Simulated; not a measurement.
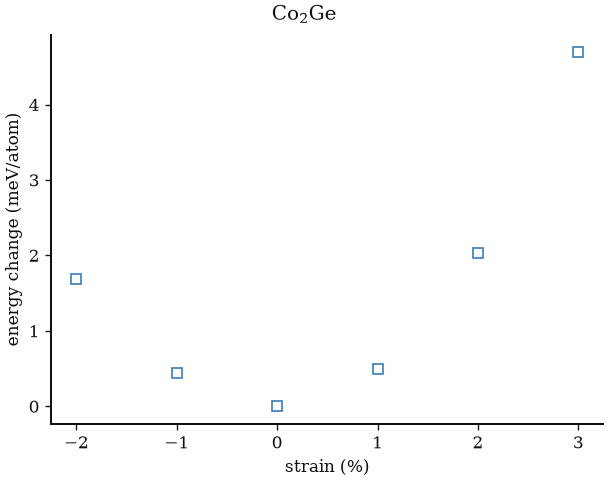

The figure shows the energy change against strain for Co₂Ge, space group P6_3/mmc (No. 194).

The given structure:
```yaml
crystal:
  lattice:
    - [3.99926, 0.00000, 0.00000]
    - [-1.99963, 3.46347, 0.00000]
    - [0.00000, 0.00000, 5.00799]
  atoms:
    - { symbol: Co, position: [0.66667, 0.33333, 0.25000] }
    - { symbol: Co, position: [0.00000, 0.00000, 0.50000] }
    - { symbol: Co, position: [0.00000, 0.00000, 0.00000] }
    - { symbol: Co, position: [0.33333, 0.66667, 0.75000] }
    - { symbol: Ge, position: [0.33333, 0.66667, 0.25000] }
    - { symbol: Ge, position: [0.66667, 0.33333, 0.75000] }
```

How it was computed, with an electronic-structure code: energy, stress and cell of a relaxed crystal along a series of strains, atoms and what the cell freedom names relaxed within the symmetry; stress is positive in compression; plane waves with PAW datasets, Γ-centred k mesh; energies extrapolated to zero smearing. Level: PBE, no spin polarisation.

- wave cutoff: 420 eV
- k mesh: 12×12×8
- occupations: Gaussian
- smearing width: 0.1 eV
- strain kind: uniaxial along a
- cell freedom: lengths b and c free, angles held

From this curve and the settings, what does the calculation give for the volume change, c/a and stress xx at the same points?

The volume change rises from −0.28 % at strain −2 % to 0.85 % at 3 %. The c/a falls from 1.2787 at strain −2 % to 1.2115 at 3 %. The stress xx falls from 2.27 GPa at strain −2 % to −4.59 GPa at 3 %, and changes sign near 0 %.

| strain (%) | volume change (%) | c/a | stress xx (GPa) |
| --- | --- | --- | --- |
| −2 | −0.28 | 1.2787 | 2.27 |
| −1 | −0.17 | 1.2656 | 1.23 |
| 0 | 0.00 | 1.2522 | 0.00 |
| 1 | 0.23 | 1.2388 | −1.40 |
| 2 | 0.52 | 1.2252 | −2.94 |
| 3 | 0.85 | 1.2115 | −4.59 |

Limits of the calculation: no spin polarisation, a magnetic state may lie lower.

Wall-clock times with 6 atoms in the input: PBE single point, 15 s on one thread of AMD EPYC 7R43 (Zen 3); PBE cell relaxation (5 runs), 3.3 to 5.3 min each on one thread of Intel Xeon 6975P-C (Granite Rapids). Launch command: `dft run input.yaml --threads 1 --pin off --max-ram 2560MiB --backend cpu --events-out ev --progress --plain --runs-dir out`. This isn't a like-for-like benchmark. The hosts were shared with other jobs. The program was a development build.
